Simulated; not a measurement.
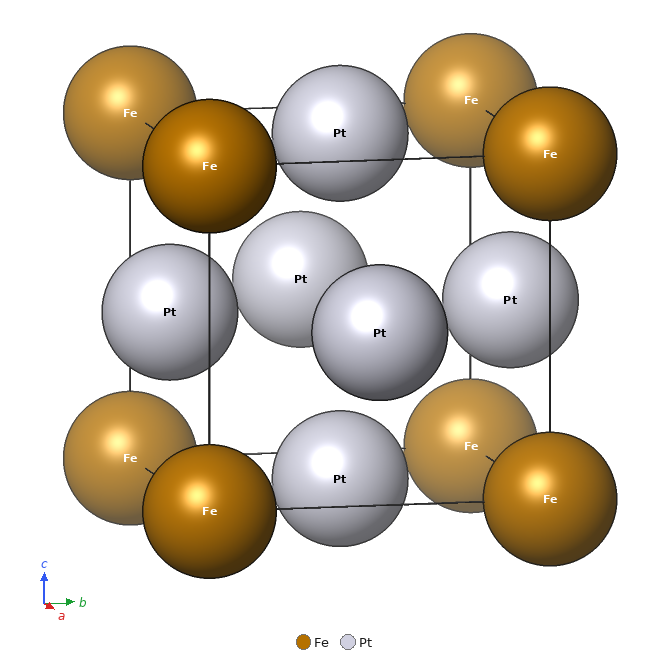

Drawn in the spheres-only manner and seen slightly off an axis. Atoms at the boundary of the conventional unit cell (the box) are drawn once for each face, edge or corner they touch. Cell: a = 3.864 Å, b = 3.864 Å, c = 3.864 Å, α = 90.00°, β = 90.00°, γ = 90.00°.

Give a description of the structure.

The structure is one of FePt₃. It is primitive cubic, space group Pm-3m (No. 221). Prototype: Cu₃Au (L1₂) type. Atoms per cell: 4 (1 Fe, 3 Pt). Fe is linked to twelve Pt in a cuboctahedral arrangement at about 2.7 Å. Pt sits among eight Pt and four Fe in a cuboctahedral arrangement (about 2.7 Å to Pt, 2.7 Å to Fe).

The structure comes from a structure as deposited in the Crystallography Open Database. Earlier steps of the study may have refined or changed the cell and positions. It was run through an electronic-structure code as a DFT input.

At this level of theory the cell isn't at rest (compressed, at 9 GPa), so its distances can differ from those at equilibrium, the more so the softer the solid.

The PBE single point behind this (8 atoms in its input) took 41 s (wall time) on one thread of Arm Neoverse V2, with a peak memory of 0.8 GiB. The host was shared with other jobs. The program was a development build.
